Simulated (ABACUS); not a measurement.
## Single-point calculation of PdTe$_{2}$ (part 2 of 2)

Continued. System: PdTe$_{2}$ (P-3m1, 3 atoms in the cell). Method: Kohn-Sham DFT of a periodic cell, PBEsol, PseudoDojo NC SR 0.4.1 PBEsol standard, no spin polarisation (ABACUS 3.10.1); cutoff 1129.27 eV, 8×8×5 k-mesh, fermi-dirac of 0.05 eV. The structure derives from an entry of the Crystallography Open Database.

Geometry of the input (Å; fractional positions):
```
4.0365  0.0000  0.0000
-2.0183  3.4957  0.0000
0.0000  0.0000  5.1262
Te 0.6667  0.3333  0.7500
Te 0.3333  0.6667  0.2500
Pd 0.0000  0.0000  0.0000
```

**Log, continued**
```
----------------------------------------------------------

 PW ALGORITHM --------------- ION=   1  ELEC=   2--------------------------------

 Density error is 3.74575144576
                          Error Threshold = 0.00329883722709
----------------------------------------------------------
     Energy           Rydberg                 eV
----------------------------------------------------------
 E_KohnSham     -688.1559730959      -9362.8423468392
 E_Harris       -662.8305310666      -9018.2720308723
 E_Fermi        0.9442050798         12.8465691657
----------------------------------------------------------

 PW ALGORITHM --------------- ION=   1  ELEC=   3--------------------------------

 Density error is 0.177890918136
                          Error Threshold = 0.00329883722709
----------------------------------------------------------
     Energy           Rydberg                 eV
----------------------------------------------------------
 E_KohnSham     -688.4929122830      -9367.4266396625
 E_Harris       -683.0703470425      -9293.6488546157
 E_Fermi        0.9613505954         13.0798458725
----------------------------------------------------------

 PW ALGORITHM --------------- ION=   1  ELEC=   4--------------------------------

 Density error is 0.00173867720471
                          Error Threshold = 0.000355781836272
----------------------------------------------------------
     Energy           Rydberg                 eV
----------------------------------------------------------
 E_KohnSham     -688.5142038493      -9367.7163262836
 E_Harris       -688.0890947588      -9361.9324203814
 E_Fermi        0.9741500966         13.2539920205
----------------------------------------------------------

 PW ALGORITHM --------------- ION=   1  ELEC=   5--------------------------------

 Density error is 9.5174248494e-05
                          Error Threshold = 3.47735440943e-06
----------------------------------------------------------
     Energy           Rydberg                 eV
----------------------------------------------------------
 E_KohnSham     -688.5147169853      -9367.7233078573
 E_Harris       -688.6206938441      -9369.1651969932
 E_Fermi        0.9754469314         13.2716363641
----------------------------------------------------------

 PW ALGORITHM --------------- ION=   1  ELEC=   6--------------------------------

 Density error is 5.0271758677e-05
                          Error Threshold = 1.90348496988e-07
----------------------------------------------------------
     Energy           Rydberg                 eV
----------------------------------------------------------
 E_KohnSham     -688.5147418628      -9367.7236463330
 E_Harris       -688.4198148997      -9366.4320987410
 E_Fermi        0.9748824794         13.2639566000
----------------------------------------------------------

 PW ALGORITHM --------------- ION=   1  ELEC=   7--------------------------------

 Density error is 1.43879125004e-06
                          Error Threshold = 1.00543517354e-07
----------------------------------------------------------
     Energy           Rydberg                 eV
----------------------------------------------------------
 E_KohnSham     -688.5147464021      -9367.7237080940
 E_Harris       -688.4986929875      -9367.5052901824
 E_Fermi        0.9751878139         13.2681108894
----------------------------------------------------------

 PW ALGORITHM --------------- ION=   1  ELEC=   8--------------------------------

 Density error is 8.79599607536e-07
                          Error Threshold = 2.87758250009e-09
----------------------------------------------------------
     Energy           Rydberg                 eV
----------------------------------------------------------
 E_KohnSham     -688.5147467197      -9367.7237124147
 E_Harris       -688.5270435590      -9367.8910194960
 E_Fermi        0.9752715716         13.2692504706
----------------------------------------------------------

 PW ALGORITHM --------------- ION=   1  ELEC=   9--------------------------------

 Density error is 1.15218480144e-07
                          Error Threshold = 1.75919921507e-09
----------------------------------------------------------
     Energy           Rydberg                 eV
----------------------------------------------------------
 E_KohnSham     -688.5147469168      -9367.7237150966
 E_Harris       -688.5101493034      -9367.6611613568
 E_Fermi        0.9752181052         13.2685230229
----------------------------------------------------------

 PW ALGORITHM --------------- ION=   1  ELEC=  10--------------------------------

 Density error is 7.46683134609e-09
                          Error Threshold = 2.30436960287e-10
----------------------------------------------------------
     Energy           Rydberg                 eV
----------------------------------------------------------
 E_KohnSham     -688.5147469200      -9367.7237151403
 E_KS(sigma->0) -688.5141950523      -9367.7162065951
 E_Harris       -688.5135877840      -9367.7079442851
 E_band         -49.4759767963       -673.1551985458
 E_one_elec     -312.3599953876      -4249.8757645249
 E_Hartree      179.0139167163       2435.6092886390
 E_xc           -138.6521347487      -1886.4590724466
 E_Ewald        -416.5154297646      -5666.9831497175
 E_entropy(-TS) -0.0011037354        -0.0150170904
 E_descf        0.0000000000         0.0000000000
 E_exx          0.0000000000         0.0000000000
 E_Fermi        0.9752303798         13.2686900278
----------------------------------------------------------

 charge density convergence is achieved
 final etot is -9367.7237151 eV
 EFERMI = 13.268690028 eV

 STATE ENERGY(eV) AND OCCUPATIONS    NSPIN == 1
 1/10 kpoint (Cartesian) = 0.0000 0.0000 0.0000 (6221 pws)
       1       -72.0519     0.00625000
       2       -37.8693     0.00625000
       3       -37.8693     0.00625000
       4       -37.7425     0.00625000
       5       -24.0786     0.00625000
       6       -24.0786     0.00625000
       7       -24.0733     0.00625000
       8       -24.0682     0.00625000
       9       -24.0534     0.00625000
      10       -24.0534     0.00625000
      11       -24.0458     0.00625000
      12       -24.0458     0.00625000
      13       -24.0429     0.00625000
      14       -24.0429     0.00625000
      15      -0.496097     0.00625000
      16        2.92244     0.00625000
      17        6.98693     0.00625000
      18        7.77857     0.00625000
      19        7.77857     0.00625000
      20        9.59259     0.00625000
      21        9.59259     0.00625000
      22        10.8675     0.00625000
      23        13.0468     0.00617697
      24        13.0468     0.00617697
      25        14.1032    3.52835e-10
      26        14.1032    3.52835e-10
      27        15.0147    4.27082e-18
      28        16.1877    2.76687e-28
      29        18.4092    1.39867e-47
      30        19.5580    1.47024e-57

 2/10 kpoint (Cartesian) = -0.030967 0.017879 0.0000 (6197 pws)
       1       -72.0519      0.0375000
       2       -37.8697      0.0375000
       3       -37.8694      0.0375000
       4       -37.7425      0.0375000
       5       -24.0786      0.0375000
       6       -24.0775      0.0375000
       7       -24.0732      0.0375000
       8       -24.0683      0.0375000
       9       -24.0550      0.0375000
      10       -24.0535      0.0375000
      11       -24.0454      0.0375000
      12       -24.0453      0.0375000
      13       -24.0427      0.0375000
      14       -24.0422      0.0375000
      15      -0.337366      0.0375000
      16        2.82922      0.0375000
      17        7.16961      0.0375000
      18        7.86466      0.0375000
      19        7.89707      0.0375000
      20        9.48215      0.0375000
      21        9.53218      0.0375000
      22        10.7588      0.0375000
      23        11.9297      0.0375000
      24        12.4358      0.0375000
      25        13.6061    4.39778e-05
      26        14.5817    1.47840e-13
      27        14.9943    3.85086e-17
      28        17.1292    1.10110e-35
      29        18.8034    3.16264e-50
      30        19.6231    2.40250e-57

 3/10 kpoint (Cartesian) = -0.061935 0.035758 0.0000 (6219 pws)
       1       -72.0519      0.0375000
       2       -37.8707      0.0375000
       3       -37.8697      0.0375000
       4       -37.7424      0.0375000
       5       -24.0786      0.0375000
       6       -24.0754      0.0375000
       7       -24.0728      0.0375000
       8       -24.0686      0.0375000
       9       -24.0580      0.0375000
      10       -24.0536      0.0375000
      11       -24.0449      0.0375000
      12       -24.0445      0.0375000
      13       -24.0420      0.0375000
      14       -24.0405      0.0375000
      15       0.112375      0.0375000
      16        2.57087      0.0375000
      17        7.66892      0.0375000
      18        8.09473      0.0375000
      19        8.16472      0.0375000
      20        9.01668      0.0375000
      21        9.42458      0.0375000
      22        10.2787      0.0375000
      23        10.9579      0.0375000
      24        11.4936      0.0375000
      25        12.5225      0.0375000
      26        14.6025    9.74801e-14
      27        15.1573    1.47843e-18
      28        17.2705    6.52596e-37
      29        19.6603    1.14187e-57
      30        20.2104    1.90083e-62

 4/10 kpoint (Cartesian) = -0.092902 0.053637 0.0000 (6233 pws)
       1       -72.0518      0.0375000
       2       -37.8717      0.0375000
       3       -37.8700      0.0375000
       4       -37.7424      0.0375000
       5       -24.0786      0.0375000
       6       -24.0746      0.0375000
       7       -24.0725      0.0375000
       8       -24.0688      0.0375000
       9       -24.0594      0.0375000
      10       -24.0537      0.0375000
      11       -24.0451      0.0375000
      12       -24.0436      0.0375000
      13       -24.0409      0.0375000
      14       -24.0390      0.0375000
      15       0.756765      0.0375000
      16        2.17504      0.0375000
      17        7.63785      0.0375000
      18        8.35142      0.0375000
      19        8.41160      0.0375000
      20        9.04786      0.0375000
      21        9.46695      0.0375000
      22        10.0871      0.0375000
      23        10.5167      0.0375000
      24        10.6100      0.0375000
      25        11.4065      0.0375000
      26        13.7944    1.01843e-06
      27        15.5151    1.15419e-21
      28        17.0118    1.15278e-34
      29        19.4095    1.72014e-55
      30        19.7096    4.25960e-58

 5/10 kpoint (Cartesian) = 0.12387 0.21455 0.0000 (6220 pws)
       1       -72.0518      0.0187500
       2       -37.8721      0.0187500
       3       -37.8701      0.0187500
       4       -37.7423      0.0187500
       5       -24.0786      0.0187500
       6       -24.0749      0.0187500
       7       -24.0724      0.0187500
       8       -24.0688      0.0187500
       9       -24.0593      0.0187500
      10       -24.0537      0.0187500
      11       -24.0453      0.0187500
      12       -24.0432      0.0187500
      13       -24.0404      0.0187500
      14       -24.0384      0.0187500
      15        1.25879      0.0187500
      16        1.79702      0.0187500
      17        7.23242      0.0187500
      18        8.45183      0.0187500
      19        8.74108      0.0187500
      20        9.74869      0.0187500
      21        9.77917      0.0187500
      22        9.87732      0.0187500
      23        9.98933      0.0187500
      24        10.2459      0.0187500
      25        10.7499      0.0187500
      26        13.3890     0.00154969
      27        15.6336    5.38907e-23
      28        16.9497    1.99760e-34
      29        19.0799    6.27094e-53
      30        19.4963    1.51591e-56

 6/10 kpoint (Cartesian) = -0.030967 0.053637 0.0000 (6187 pws)
       1       -72.0519      0.0375000
       2       -37.8704      0.0375000
       3       -37.8697      0.0375000
       4       -37.7424      0.0375000
       5       -24.0790      0.0375000
       6       -24.0755      0.0375000
       7       -24.0729      0.0375000
       8       -24.0685      0.0375000
       9       -24.0575      0.0375000
      10       -24.0533      0.0375000
      11       -24.0454      0.0375000
      12       -24.0444      0.0375000
      13       -24.0424      0.0375000
      14       -24.0409      0.0375000
      15     -0.0329037      0.0375000
      16        2.65734      0.0375000
      17        7.50929      0.0375000
      18        8.02694      0.0375000
      19        8.10155      0.0375000
      20        9.28178      0.0375000
      21        9.35919      0.0375000
      22        10.4264      0.0375000
      23        11.1602      0.0375000
      24        11.3709      0.0375000
      25        13.7158    4.90380e-06
      26        14.1461    8.97280e-10
      27        14.9179    1.77580e-16
      28        18.0717    7.17857e-44
      29        18.2778    1.16237e-45
      30        20.0432    5.38312e-61

[... levels at 4 further k points ...]

------------------------------------------------------------------------------------------
 TOTAL-FORCE (eV/Angstrom)
------------------------------------------------------------------------------------------
                       Te1         0.0000000000         0.0000000000        -0.7726460746
                       Te2         0.0000000000         0.0000000000         0.7726460746
                       Pd1         0.0000000000         0.0000000000         0.0000000000
------------------------------------------------------------------------------------------

----------------------------------------------------------------
 TOTAL-STRESS (KBAR)
----------------------------------------------------------------
        31.4837440885         0.0000000000        -0.0000000000
         0.0000000000        31.4837440880         0.0000000000
         0.0000000000         0.0000000000        22.4054089135
----------------------------------------------------------------
 TOTAL-PRESSURE: 28.457632 KBAR

 --------------------------------------------
 !FINAL_ETOT_IS -9367.7237151402878226 eV
 --------------------------------------------
```

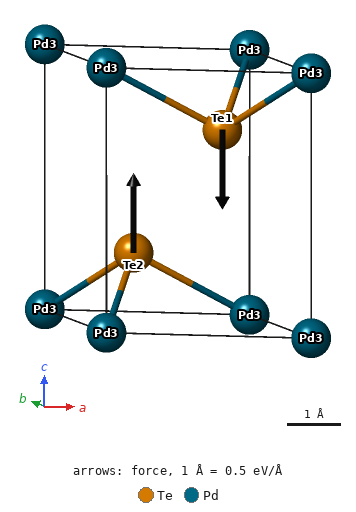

**Figure 1.** Forces on the atoms as black arrows (ball-and-stick view of the cell of the calculation, seen slightly off an axis; atoms are numbered from 1 in the order of the input). The largest act on Te1, Te2 (0.77 eV/Å). The geometry is not a stationary point of this energy.

Run time: a run of the PBEsol single point behind this (3 atoms in its input) took 25 s of wall time on 4 MPI ranks of Intel Xeon 6975P-C (Granite Rapids). The command was `OMP_NUM_THREADS=1 mpirun -np 4 abacus > log`. The host was shared, so the time is rough.
